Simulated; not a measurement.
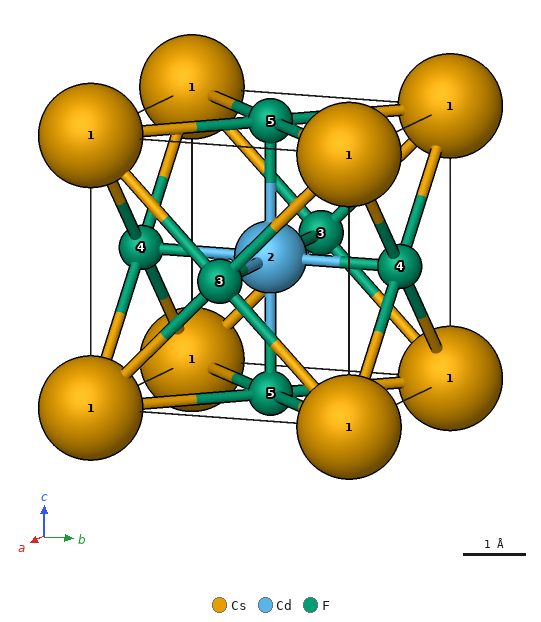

**Figure 1.** The starting structure (ball-and-stick view of the cell of the calculation, seen slightly off an axis; atoms are numbered from 1 in the order of the input).

**CsCdF3: molecular dynamics**

The run: molecular dynamics of CsCdF3 (Pm-3m, 5 atoms in the cell). Method and program: DFT LDA, scalar-relativistic, plane waves, PAW, no spin polarisation.

The structure derives from a Materials Project entry. It belongs to a series of runs on one base structure; here: input drawn at random. Figures and captions count atoms from 1; the log counts them from 0 in places.

The program's output:
```
Warning: md: disabling space-group detection — thermal motion breaks the input geometry's symmetry, so no spatial operation reduces the k-mesh or symmetrises the density; time reversal is kept, so that k and −k are solved as one point where they differ and the mesh holds both, and exact exchange and, on two spinor components, a DFT+U term hold to it where the run has them: on two components no moment then forms, and a state that bears one, which a typed moment (crystal.atoms[].spin; refused beside efield: under a hybrid functional) reaches, can lie lower, under hf by electronvolts; crystal.symmetry.detect: false (a key that needs symmetry detection or time reversal refuses this as the deck is read) with time_reversal: false beside it drops time reversal too
Warning: output.stress: scf.convergence.dr2_threshold = 1e-7 eV (the SCF's general default) is looser than the 5e-10 eV advised for a printed stress (1e-10 eV for each atom of the cell: 5). What an SCF threshold leaves in a stress goes as its square root, and in the free energy as the threshold itself, and one threshold admits the most on a small cell: of the crystals measured, under no hybrid functional and no lock of the moments, on runs that ended without the residual-converged pass, on stresses that held no estimate of that error, the worst erred by over 100 MPa in a component at 1e-7 eV an atom and by under 5 at 1e-10. Set scf.convergence.dr2_threshold to 5e-10 eV or tighter. The threshold is an SCF's pass mark: one that does not reach it within its budget of iterations ends unconverged, or closes short of it on a stop that the run arms, and scf.convergence.dr2_threshold's page says what that costs each kind of run
Engine: dft, x86_64-unknown-linux-gnu
Pseudopotentials: kind: paw
Pseudopotential: Cs, paw, valence charge 9, recommended cutoff 420 eV (normal), Cs.paw
Pseudopotential: Cd, paw, valence charge 20, recommended cutoff 420 eV (normal), Cd.paw
Pseudopotential: F, paw, valence charge 7, recommended cutoff 420 eV (normal), F.paw
Functional definition: SPW92
  exchange = slater_x
  correlation = pw_c
Crystal: 5 atoms, lattice volume = 90.326 Å³
Basis set: ecut = 420 eV, 1791 PW (Γ)
Bands: 30, of which v1, the nominal top of the filled ones, is band 25 counted from 1 (24 counted from 0)
Symmetry: 1 space group operations
k-points: 8
Non-local potential: Cs, projectors of the file, l = 0: 3, l = 1: 2, l = 2: 2, l = 3: 2
Non-local potential: Cd, projectors of the file, l = 0: 3, l = 1: 2, l = 2: 2, l = 3: 1
Non-local potential: F, projectors of the file, l = 0: 2, l = 1: 2, l = 2: 1
PAW form: soft (Blöchl's): semilocal exchange-correlation on the pseudo side does not see the compensation charge
PAW frozen core: Cs, regenerated for the run's functional, and the local potential with it (the file was generated under x = pbe(κ = 0.804, μ = 0.2195149727645171), c = pbe(β = 0.06672455060314922))
PAW frozen core: Cd, regenerated for the run's functional, and the local potential with it (the file was generated under x = pbe(κ = 0.804, μ = 0.2195149727645171), c = pbe(β = 0.06672455060314922))
PAW frozen core: F, regenerated for the run's functional, and the local potential with it (the file was generated under x = pbe(κ = 0.804, μ = 0.2195149727645171), c = pbe(β = 0.06672455060314922))
PAW one-centre angular grid: Cs, 194 points (default); XC on 64 Gauss nodes
PAW one-centre angular grid: Cd, 590 points (default); XC on 64 Gauss nodes
PAW one-centre angular grid: F, 110 points (default); XC on 64 Gauss nodes
Initial density: superposition of atomic densities (neutral atoms: chi_scale 0, normalization atom), corrected by the library's trained network
Initial wavefunctions: pseudopotential atomic-orbital guess
Functional: x = slater, c = lda
SCF iter   1: F=—  HF=-16007.991777 eV  |F-HF|=—  |Δ(HF+E_count)|=         —  Δρ=1.83e-2  dr2=2.22e-1  ethr=1.77e-3  ⟨swp⟩=7.2  Hψ=1062  notcnv=0
preconditioner: auto → Resta (q_TF=auto, 2.472 Å⁻¹)  ε∞=4.0  [insulator: Δε(μ)=2.793 eV  Ē_g=14.520 eV  σ=0.100 eV  W_gap=1.00  n_scr=26 (ndim 8)  ℏωp=25.3 eV  f_vac=0.048  D(μ)=0.00/eV (n_scr^D=0)  ε∞_Penn≈4.0]
SCF iter   2: F=—  HF=-16007.930774 eV  |F-HF|=—  |Δ(HF+E_count)|=   6.10e-2  Δρ=5.24e-3  dr2=9.23e-3  ethr=4.44e-4  ⟨swp⟩=2.1  Hψ=499  notcnv=0  defer=6
SCF iter   3: F=—  HF=-16007.928297 eV  |F-HF|=—  |Δ(HF+E_count)|=   2.48e-3  Δρ=1.95e-3  dr2=2.30e-3  ethr=1.85e-5  ⟨swp⟩=2.0  Hψ=361  notcnv=0  defer=6
SCF iter   4: F=—  HF=-16007.927803 eV  |F-HF|=—  |Δ(HF+E_count)|=   4.95e-4  Δρ=7.91e-4  dr2=4.17e-4  ethr=4.60e-6  ⟨swp⟩=1.0  Hψ=232  notcnv=0  defer=6
SCF iter   5: F=—  HF=-16007.927705 eV  |F-HF|=—  |Δ(HF+E_count)|=   9.84e-5  Δρ=1.39e-4  dr2=1.61e-5  ethr=8.34e-7  ⟨swp⟩=2.0  Hψ=323  notcnv=0  defer=6
SCF iter   6: F=—  HF=-16007.927708 eV  |F-HF|=—  |Δ(HF+E_count)|=   3.34e-6  Δρ=7.75e-5  dr2=3.55e-6  ethr=3.22e-8  ⟨swp⟩=2.0  Hψ=379  notcnv=0  defer=6
SCF iter   7: F=—  HF=-16007.927707 eV  |F-HF|=—  |Δ(HF+E_count)|=   7.32e-7  Δρ=1.97e-5  dr2=2.85e-7  ethr=7.10e-9  ⟨swp⟩=2.0  Hψ=396  notcnv=0  defer=6
SCF iter   8: F=-16007.927707 eV  HF=-16007.927707 eV  |F-HF|=1.21e-8  |Δ(HF+E_count)|=   3.80e-8  Δρ=5.62e-6  dr2=2.38e-8  ethr=2.00e-10  ⟨swp⟩=8.9  Hψ=1013  notcnv=0
SCF 1 converged in 8 iterations: F = -16007.927707 eV  dr2 = 2.38e-8
  greatest PAW one-centre occupation: 1.000 electrons in one spin orbital (limit 2), on the Cd atom at site 1 (counted from 0), in its partial waves of l = 0
md step     0: t =     0.00 fs  T =    80.0 K  F+E_penalty+E_count = -16007.92770708 eV  E_kin = 0.051704 eV  P_inst = -4.4093 GPa  (8 SCF iters)
Initial density: handed on by an earlier stage of this run
Initial wavefunctions: those handed on with the density
iter 1 solved again at ethr=8.51e-7 eV; its pass at ethr=3.10e-3 eV (dr2=4.26e-4 eV) is discarded
SCF iter   1: F=—  HF=-16007.927773 eV  |F-HF|=—  |Δ(HF+E_count)|=         —  Δρ=1.04e-3  dr2=4.55e-4  ethr=8.51e-7  ⟨swp⟩=1.2  Hψ=1024  notcnv=0
preconditioner: auto → Resta (q_TF=auto, 2.472 Å⁻¹)  ε∞=4.0  [insulator: Δε(μ)=3.065 eV  Ē_g=14.680 eV  σ=0.100 eV  W_gap=1.00  n_scr=26 (ndim 8)  ℏωp=25.3 eV  f_vac=0.045  D(μ)=0.00/eV (n_scr^D=0)  ε∞_Penn≈4.0]
SCF iter   2: F=—  HF=-16007.927616 eV  |F-HF|=—  |Δ(HF+E_count)|=   1.57e-4  Δρ=4.51e-4  dr2=8.45e-5  ethr=8.51e-7  ⟨swp⟩=2.5  Hψ=351  notcnv=0
SCF iter   3: F=—  HF=-16007.927541 eV  |F-HF|=—  |Δ(HF+E_count)|=   7.42e-5  Δρ=7.08e-5  dr2=1.08e-6  ethr=1.69e-7  ⟨swp⟩=2.0  Hψ=393  notcnv=0
SCF iter   4: F=—  HF=-16007.927542 eV  |F-HF|=—  |Δ(HF+E_count)|=   2.74e-7  Δρ=2.62e-5  dr2=3.88e-7  ethr=2.00e-10  ⟨swp⟩=7.2  Hψ=1063  notcnv=0
SCF iter   5: F=-16007.927542 eV  HF=-16007.927542 eV  |F-HF|=7.89e-9  |Δ(HF+E_count)|=   1.01e-7  Δρ=4.64e-6  dr2=1.71e-8  ethr=2.00e-10  ⟨swp⟩=2.0  Hψ=867  notcnv=0
SCF 2 converged in 5 iterations: F = -16007.927542 eV  dr2 = 1.71e-8
md step     1: t =     2.00 fs  T =    83.2 K  F+E_penalty+E_count = -16007.92754159 eV  E_kin = 0.053781 eV  P_inst = -4.4056 GPa  (5 SCF iters)
iter 1 solved again at ethr=9.50e-7 eV; its pass at ethr=3.10e-3 eV (dr2=4.75e-4 eV) is discarded
SCF iter   1: F=—  HF=-16007.927316 eV  |F-HF|=—  |Δ(HF+E_count)|=         —  Δρ=1.10e-3  dr2=5.06e-4  ethr=9.50e-7  ⟨swp⟩=1.2  Hψ=1016  notcnv=0
SCF iter   2: F=—  HF=-16007.927132 eV  |F-HF|=—  |Δ(HF+E_count)|=   1.84e-4  Δρ=4.80e-4  dr2=9.59e-5  ethr=9.50e-7  ⟨swp⟩=2.2  Hψ=350  notcnv=0
SCF iter   3: F=—  HF=-16007.927066 eV  |F-HF|=—  |Δ(HF+E_count)|=   6.65e-5  Δρ=7.42e-5  dr2=1.28e-6  ethr=1.92e-7  ⟨swp⟩=2.2  Hψ=395  notcnv=0
SCF iter   4: F=—  HF=-16007.927066 eV  |F-HF|=—  |Δ(HF+E_count)|=   3.70e-7  Δρ=4.08e-5  dr2=9.10e-7  ethr=2.00e-10  ⟨swp⟩=7.1  Hψ=1066  notcnv=0
SCF iter   5: F=-16007.927066 eV  HF=-16007.927066 eV  |F-HF|=8.61e-9  |Δ(HF+E_count)|=   2.35e-7  Δρ=5.13e-6  dr2=2.08e-8  ethr=2.00e-10  ⟨swp⟩=2.6  Hψ=884  notcnv=0
SCF 3 converged in 5 iterations: F = -16007.927066 eV  dr2 = 2.08e-8
md step     2: t =     4.00 fs  T =    88.2 K  F+E_penalty+E_count = -16007.92706569 eV  E_kin = 0.056992 eV  P_inst = -4.3979 GPa  (5 SCF iters)
iter 1 solved again at ethr=1.06e-6 eV; its pass at ethr=3.10e-3 eV (dr2=5.28e-4 eV) is discarded
SCF iter   1: F=—  HF=-16007.926547 eV  |F-HF|=—  |Δ(HF+E_count)|=         —  Δρ=1.17e-3  dr2=5.64e-4  ethr=1.06e-6  ⟨swp⟩=1.4  Hψ=1025  notcnv=0
SCF iter   2: F=—  HF=-16007.926339 eV  |F-HF|=—  |Δ(HF+E_count)|=   2.08e-4  Δρ=5.12e-4  dr2=1.09e-4  ethr=1.06e-6  ⟨swp⟩=2.1  Hψ=352  notcnv=0
SCF iter   3: F=—  HF=-16007.926281 eV  |F-HF|=—  |Δ(HF+E_count)|=   5.79e-5  Δρ=7.67e-5  dr2=1.34e-6  ethr=2.17e-7  ⟨swp⟩=2.1  Hψ=413  notcnv=0
SCF iter   4: F=—  HF=-16007.926279 eV  |F-HF|=—  |Δ(HF+E_count)|=   1.53e-6  Δρ=4.55e-5  dr2=1.12e-6  ethr=2.00e-10  ⟨swp⟩=6.9  Hψ=1078  notcnv=0
SCF iter   5: F=-16007.926279 eV  HF=-16007.926279 eV  |F-HF|=7.32e-9  |Δ(HF+E_count)|=   2.90e-7  Δρ=4.97e-6  dr2=1.89e-8  ethr=2.00e-10  ⟨swp⟩=2.6  Hψ=904  notcnv=0
SCF 4 converged in 5 iterations: F = -16007.926279 eV  dr2 = 1.89e-8
md step     3: t =     6.00 fs  T =    86.4 K  F+E_penalty+E_count = -16007.92627896 eV  E_kin = 0.055853 eV  P_inst = -4.3936 GPa  (5 SCF iters)
```

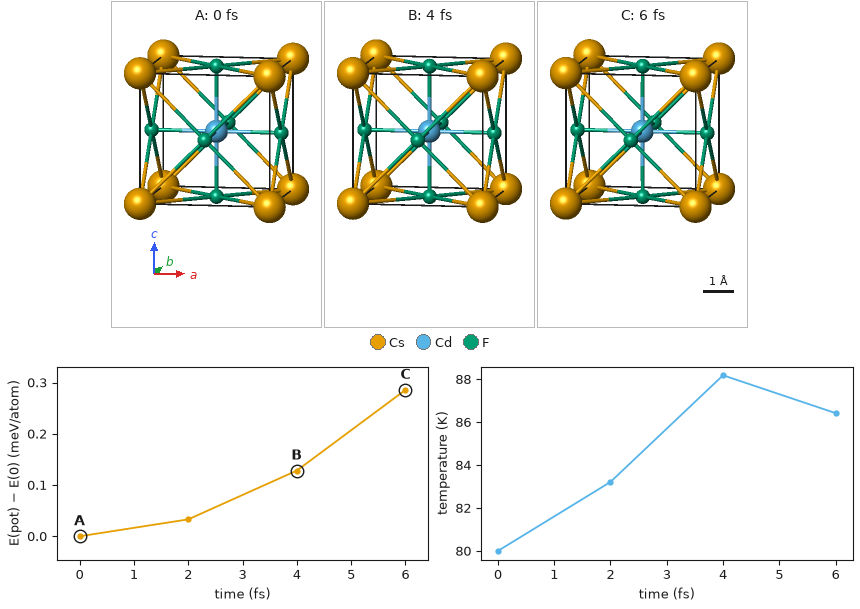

**Figure 2.** Frames of the molecular dynamics (ball-and-stick, simulation cell, seen slightly off an axis) above the curves, on which the letters mark them. The trajectory kept here has 4 frames over 6 fs. The temperature starts at 80 K, ranges from 80 to 88 K and averages 87 K over the second half. The potential energy ends 0.3 meV/atom above its first value. With the common drift removed, the root-mean-square displacement is 0.01 Å, and F5 has moved furthest (0.02 Å).

```
SCF converged after 5 iterations
Free energy (F): -16007.926279 eV
Harris-Foulkes:  -16007.926279 eV  (|F-HF|=7.32e-9)
Internal energy: -16007.926279 eV  (E = F + TS)
E sigma→0 (E₀):  -16007.926279 eV
Fermi energy:    5.930456 eV
--- Per-component energies (eV) ---
  E_band       = -604.208630
  E_kinetic    = 1261.733713
  E_local      = -6246.515440  (includes V_loc(G=0)·N_el)
  E_nonlocal   = 303.798256
  E_hartree    = 2748.064345
  E_xc         = -581.445368
  E_vxc        = -649.777847  (∫ρ·V_xc dr)
  E_paw        = -9415.121081  (= ΣΔE_a)
  E_vpaw       = -769.581967  (= ΣTr[D̂ρ^β])
  E_aug_tail   = 0.006054  (compensation charges beyond the density's cutoff)
  E_ewald      = -4079.823637
  E_core_change = 1.376880  (= ΣΔE_core)
  E_smearing   = -0.000000  (= −TS)
  E_closure    = 0.000000  (closes the sum)
  Σ components = -16007.926279   (vs F -16007.926279, Δ=0.00e0)
--- Forces (eV/Å), atoms counted from 1 ---
  atom   1  Cs    -0.00074039    -0.01813334    -0.00910260
  atom   2  Cd     0.01186354     0.09273206    -0.00037053
  atom   3  F      0.01624218     0.00669236     0.00548768
  atom   4  F     -0.00823806    -0.10998847     0.00604443
  atom   5  F     -0.01928814     0.02845061    -0.00210125
  max |Σ_I F_I| component: 2.47e-4 eV/Å
--- Stress (GPa, compression-positive) ---
       -4.467211      -0.002671       0.000026
       -0.002671      -4.444570       0.001292
        0.000026       0.001292      -4.467099
  P = ⅓ Tr σ = -4.4596 GPa (-44.596 kbar)
--- Band table (eV; the first three rows and the last of 8) ---
  k-point 0: bands = ["-94.3439", "-55.5240", "-55.5240", "-55.5240", "-15.7946", "-15.4238", "-15.4230", "-13.4923", "-0.6204", "-0.6162", "-0.6127", "-0.5877", "-0.5848", "-0.5804", "-0.2105", "-0.2090", "1.6587", "1.6595", "1.6597", "2.9314", "2.9315", "2.9318", "3.2950", "3.2951", "3.2955", "7.4613", "11.7797", "11.7812", "13.9079", "14.6486"]
  k-point 1: bands = ["-94.3439", "-55.5242", "-55.5240", "-55.5240", "-15.6234", "-15.4800", "-15.4209", "-13.5435", "-1.6076", "-0.9631", "-0.9631", "-0.5846", "-0.5259", "-0.2091", "-0.0533", "-0.0530", "1.4689", "1.4699", "2.4916", "2.7763", "2.7869", "2.9110", "2.9123", "3.2639", "3.2645", "9.9190", "11.7107", "12.6354", "14.0067", "14.0082"]
  k-point 2: bands = ["-94.3439", "-55.5242", "-55.5240", "-55.5240", "-15.6231", "-15.4811", "-15.4200", "-13.5435", "-1.6090", "-0.9637", "-0.9636", "-0.5845", "-0.5259", "-0.2084", "-0.0535", "-0.0531", "1.4703", "1.4710", "2.4924", "2.7648", "2.7967", "2.9113", "2.9135", "3.2637", "3.2639", "9.9200", "11.7116", "12.6350", "14.0062", "14.0068"]
  k-point 7: bands = ["-94.3439", "-55.5242", "-55.5241", "-55.5241", "-15.4422", "-15.4412", "-15.4410", "-13.5297", "-1.7599", "-1.7589", "-1.5488", "-1.5486", "-1.5484", "-0.3432", "-0.1847", "-0.1846", "-0.1846", "3.3359", "3.3360", "3.3366", "3.3993", "3.3994", "3.3999", "4.3949", "4.3960", "11.4035", "11.4047", "11.4053", "12.4865", "16.6559"]
--- MD trajectory: 3 steps, t = 0.0 → 6.0 fs ---
  final state: T = 86.4 K   F+E_penalty+E_count = -16007.92627896 eV   E_kin = 0.055853 eV
```

File md.tsv:
```
# step	time_fs	lagrangian_ev	e_kin_ev	conserved_ev	temperature_k	n_scf	instantaneous_pressure_gpa	pulay_correction_pressure_gpa	volume_ang3	basis_selection	selection_volumetric_strain	selection_max_deviatoric_strain	pulay_correction_read	pulay_correction_kernel_widenings	a_ang	b_ang	c_ang	alpha_deg	beta_deg	gamma_deg	quantum_kinetic_energy_ev	gyration_radius_ang	target_temperature_k	e_deformation_potential
0	0.000000	-1.6007927707e4	5.1703999573e-2	nan	80.0000	8	-4.4093210898e0	6.4053056841e-1	nan	nan	nan	nan	nan	nan	nan	nan	nan	nan	nan	nan	nan	nan	nan	0.0000000000e0
1	2.000000	-1.6007927542e4	5.3780872572e-2	nan	83.2135	5	-4.4055781926e0	6.4051948707e-1	nan	nan	nan	nan	nan	nan	nan	nan	nan	nan	nan	nan	nan	nan	nan	0.0000000000e0
2	4.000000	-1.6007927066e4	5.6992222200e-2	nan	88.1823	5	-4.3979020358e0	6.4050149378e-1	nan	nan	nan	nan	nan	nan	nan	nan	nan	nan	nan	nan	nan	nan	nan	0.0000000000e0
3	6.000000	-1.6007926279e4	5.5852731794e-2	nan	86.4192	5	-4.3935799906e0	6.4046553747e-1	nan	nan	nan	nan	nan	nan	nan	nan	nan	nan	nan	nan	nan	nan	nan	0.0000000000e0
```

Trajectory as extended XYZ (Å, eV, eV/Å), 4 frames, from step=0 to step=3:
```
5
Lattice="4.4868 0.0000 0.0000 0.0000 4.4868 0.0000 0.0000 0.0000 4.4868" Properties=species:S:1:pos:R:3:forces:R:3 step=0 time_fs=0.0 energy=-16007.92771 temperature=80.0 pressure_GPa=-4.41
Cs    0.0000    0.0000    0.0000    0.0000   0.0000   0.0000
Cd    2.2434    2.2434    2.2434    0.0000   0.0000   0.0000
F     0.0000    2.2434    2.2434    0.0000   0.0000   0.0000
F     2.2434    0.0000    2.2434    0.0000   0.0000   0.0000
F     2.2434    2.2434    0.0000    0.0000   0.0000   0.0000
5
Lattice="4.4868 0.0000 0.0000 0.0000 4.4868 0.0000 0.0000 0.0000 4.4868" Properties=species:S:1:pos:R:3:forces:R:3 step=1 time_fs=2.0 energy=-16007.92754 temperature=83.2 pressure_GPa=-4.41
Cs   -0.0001    0.0029    0.0012    0.0001  -0.0064  -0.0026
Cd    2.2427    2.2402    2.2428    0.0050   0.0346  -0.0027
F    -0.0001    2.2446    2.2416    0.0020   0.0019   0.0011
F     2.2444    0.0028    2.2415   -0.0022  -0.0391   0.0012
F     2.2476    2.2371   -0.0013   -0.0050   0.0087   0.0029
5
Lattice="4.4868 0.0000 0.0000 0.0000 4.4868 0.0000 0.0000 0.0000 4.4868" Properties=species:S:1:pos:R:3:forces:R:3 step=2 time_fs=4.0 energy=-16007.92707 temperature=88.2 pressure_GPa=-4.40
Cs   -0.0002    0.0057    0.0029   -0.0001  -0.0125  -0.0058
Cd    2.2418    2.2373    2.2422    0.0104   0.0657  -0.0027
F    -0.0005    2.2457    2.2396    0.0055   0.0038   0.0029
F     2.2450    0.0053    2.2397   -0.0045  -0.0753   0.0028
F     2.2526    2.2300   -0.0022   -0.0113   0.0181   0.0027
5
Lattice="4.4868 0.0000 0.0000 0.0000 4.4868 0.0000 0.0000 0.0000 4.4868" Properties=species:S:1:pos:R:3:forces:R:3 step=3 time_fs=6.0 energy=-16007.92628 temperature=86.4 pressure_GPa=-4.39
Cs   -0.0005    0.0083    0.0049   -0.0007  -0.0181  -0.0091
Cd    2.2404    2.2350    2.2418    0.0119   0.0927  -0.0004
F    -0.0023    2.2463    2.2376    0.0162   0.0067   0.0055
F     2.2456    0.0078    2.2370   -0.0082  -0.1100   0.0060
F     2.2577    2.2223   -0.0024   -0.0193   0.0285  -0.0021
```

The run was set up as follows.

The input:
```yaml
crystal:
  lattice:
    - [4.48681068, 0.0, 0.0]
    - [0.0, 4.48681068, 0.0]
    - [0.0, 0.0, 4.48681068]
  atoms:
    - { symbol: Cs, position: [0.0, 0.0, 0.0] }
    - { symbol: Cd, position: [0.5, 0.5, 0.5] }
    - { symbol: F, position: [0.0, 0.5, 0.5] }
    - { symbol: F, position: [0.5, 0.0, 0.5] }
    - { symbol: F, position: [0.5, 0.5, 0.0] }
basis:
  ecutwfc: 420
kpoints:
  mp_grid: { grid: [2, 2, 2] }
hamiltonian:
  xc: pw92
scf:
  occupations: { method: gaussian, width: 0.1 }
output:
  forces: true
  stress: true
  eigenvalues: true
md:
  timestep: 2.0
  n_steps: 3
  ensemble: nvt_langevin
  temperature: 100
  initial_velocities: maxwell_boltzmann
  seed: 22
```

Launched with:
```bash
dft run input.yaml --threads 1 --pin off --max-ram 1331MiB --backend cpu --events-out ev --progress --plain --runs-dir out
```

Results in brief:

- outcome: finished
- mean temperature over the second half: 87 K
- trajectory: 3 steps, 6 fs
- ensemble: nvt_langevin
- temperature in the input: 100 K
- time step: 2.0 fs
- space group of the start (tolerance 0.01 Å): Pm-3m (221)
- electrons treated: 50
- potential energy (free energy of the electrons) (last step): −16007.9263 eV
- Fermi energy (last step): 5.930 eV
- gap on the k-point mesh (last step): 3.07 eV
- pressure (without the kinetic term) (last step): −4.46 GPa
- largest force (length of the vector) (last step): 0.110 eV/Å
- hardware: 1 thread of an x86-64 CPU, shared host
- wall time: 17 s (CPU time 11 s; the host was busy)
- peak memory: 0.35 GiB

Remarks:

The k-point mesh is coarse (a preliminary or cheap run), so energies and forces are approximate. Warnings of the run: the SCF threshold is looser than advised for the printed stress. So short a trajectory is not equilibrated. The logged temperature at the start can lie below the typed one, since it is counted over all degrees of freedom.
